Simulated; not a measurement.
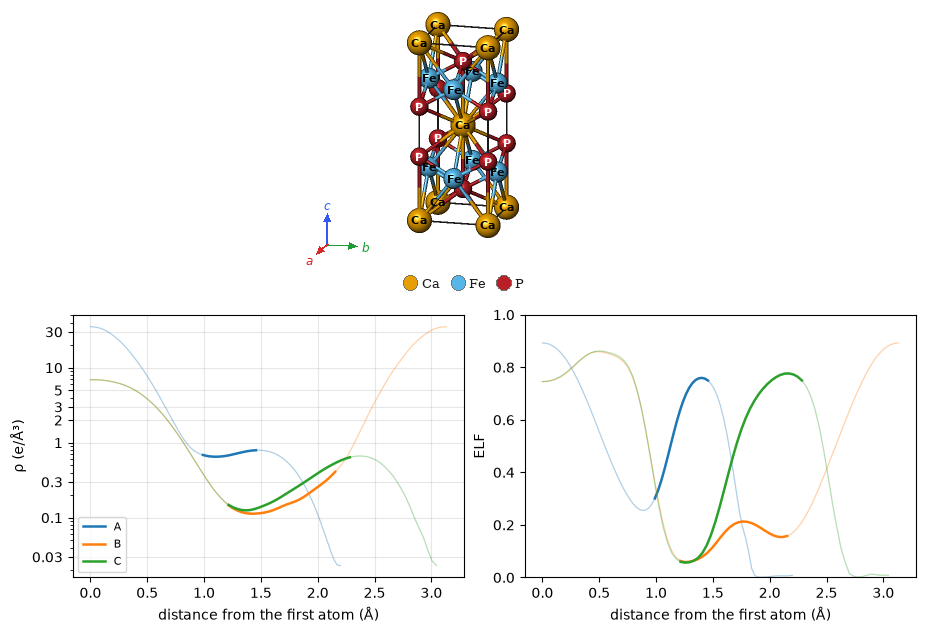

Figure. CaFe$_{2}$P$_{2}$. Valence electron density and ELF along straight lines between neighbouring atoms. Thin, pale parts lie inside the atomic spheres. The structure is drawn too.

Space group I4/mmm; computed without spin polarisation.

These are results of DFT PBE, scalar-relativistic, plane waves, PAW, not measurements.

In a PAW calculation such maps are meaningful between the atoms, not at the nuclei.

```
Ca Fe P
1.0
     3.82585    0.00000    0.00000
     0.00000    3.82585    0.00000
     0.00000    0.00000    9.92524
Ca Fe P
2 4 4
Direct
  0.00000 0.00000 0.00000
  0.50000 0.50000 0.50000
  0.00000 0.50000 0.25000
  0.50000 0.00000 0.75000
  0.50000 0.00000 0.25000
  0.00000 0.50000 0.75000
  0.00000 0.00000 0.35931
  0.50000 0.50000 0.85931
  0.00000 0.00000 0.64069
  0.50000 0.50000 0.14069
```

Which curve belongs to which contact (Ca–Fe, Ca–P and Fe–P)? The first atom named is at distance zero.

Curve A: Fe–P (2.20 Å): ρ at the midpoint is about 0.65 e/Å³; the ELF peaks at about 0.75 in the valence shell of P, 0.8 Å from its nucleus, and is about 0.45 at the midpoint. Curve B: Ca–Fe (3.13 Å): the density is about 0.12 e/Å³ at the midpoint; the ELF is about 0.15 at the midpoint (no localised pair shows between them). Curve C: Ca–P (3.04 Å): ρ is about 0.14 e/Å³ halfway, with its minimum of 0.13 e/Å³ about 1.4 Å from Ca; the ELF peaks at about 0.80 in the valence shell of P, 0.9 Å from its nucleus, and is about 0.20 at the midpoint.

Cost: a run of the PBE cell relaxation behind this (5 atoms in its input) took 3.3 min of wall time on one thread of Arm Neoverse V2, with a peak memory of 0.71 GiB. Command: `dft run input.yaml --threads 1 --pin off --max-ram 2560MiB --backend cpu --events-out ev --progress --plain --runs-dir out`. The host was shared with other jobs. The program was a development build.
